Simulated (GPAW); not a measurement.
System: CsCl-type RuAl, space group Pm-3m (No. 221), 2 atoms in the cell.

```cif
data_structure
_symmetry_space_group_name_H-M 'P 1'
_symmetry_Int_Tables_number 1
_cell_length_a 2.9916
_cell_length_b 2.9916
_cell_length_c 2.9916
_cell_angle_alpha 90.000
_cell_angle_beta 90.000
_cell_angle_gamma 90.000
_cell_volume 26.77
loop_
_atom_site_label
_atom_site_type_symbol
_atom_site_fract_x
_atom_site_fract_y
_atom_site_fract_z
_atom_site_occupancy
Ru1 Ru 0.50000 0.50000 0.50000 1
Al1 Al 0.00000 0.00000 0.00000 1
```

GPAW 26.7.0; PBEsol, PAW data sets generated in the run's folder for this functional, spin-orbit coupling, no magnetisation, 9×9×9 k mesh, 600 eV cutoff, Fermi-Dirac smearing of 0.05 eV.

Predict the main features of the band structure. The path is Γ–X–M–Γ–R–X|M–R.

A metal: 6 spinor bands cross the Fermi level along this path (the two partners of a degenerate pair count as two). Bands cross the Fermi level on every line of the path. At M the nearest levels lie 1.05 eV below and 1.54 eV above the Fermi level.

Spin-orbit coupling was added after a scalar SCF, so levels and gaps hold it while energy, forces, pressure and moments don't. This program's spin-orbit splittings come out too wide for heavy elements.

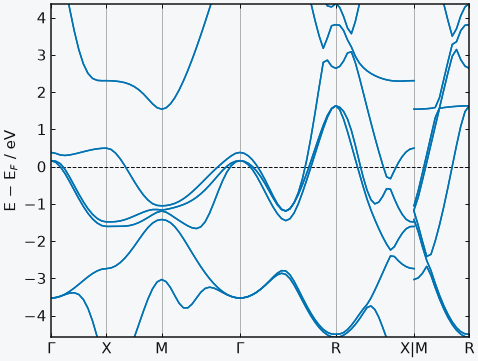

Band structure. Energies are counted from the Fermi level.

Cost: the PBEsol band structure behind this (2 atoms in its input) needed 33 s of wall time on one thread of AMD EPYC 7R43 (Zen 3). The host was shared with other jobs.
